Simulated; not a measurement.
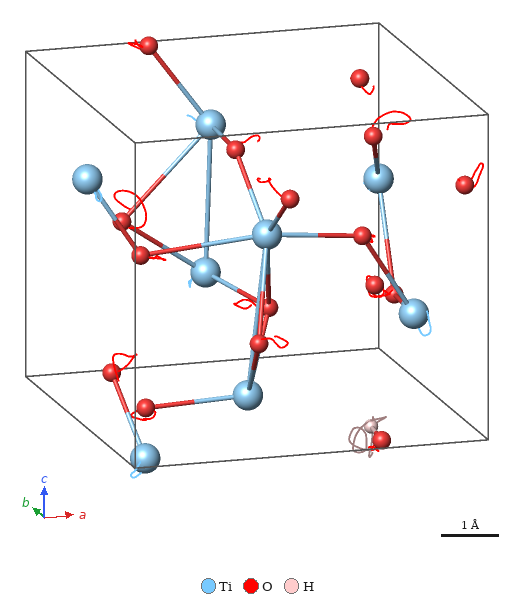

A Born-Oppenheimer molecular dynamics run of TiO2 with an interstitial H (25 atoms in the cell), 95 fs long. It starts from the last geometry of an earlier run, with fresh velocities. Lines trace each atom's path, in the colour of its element; spheres stand at the starting positions. Seen slightly off an axis in the simulation cell.

The calculation used an electronic-structure code, DFT PBE, scalar-relativistic, plane waves, PAW. Settings: plane-wave cutoff 420 eV; k-point mesh 2 × 2 × 2; Fermi-Dirac smearing 0.02 eV; spin collinear; low-accuracy preset; Langevin thermostat (NVT); set temperature 2100 K; time step 0.5 fs; friction 0.005 per fs.

Describe the motion.

Root-mean-square distances from the starting positions over the second half, with the common drift of all atoms taken out: H 0.49 Å, O 0.43 Å, Ti 0.38 Å. The run lasts only 95 fs, too short to tell vibration from diffusion. Bond changes: one H–O bond forms at about 67 fs; one H–O bond breaks at about 88 fs.

Limits of the set-up: the k-point mesh may be coarse for a cell with partly filled bands; the program's low-accuracy preset was used; the periodic images lie only 5.9 Å apart, so the values are limited by the cell's size.

Cost: 33 min on 4 threads of Arm Neoverse V2, with other jobs on the host, peak memory 1.9 GiB.

PAW datasets: the set soft_1.
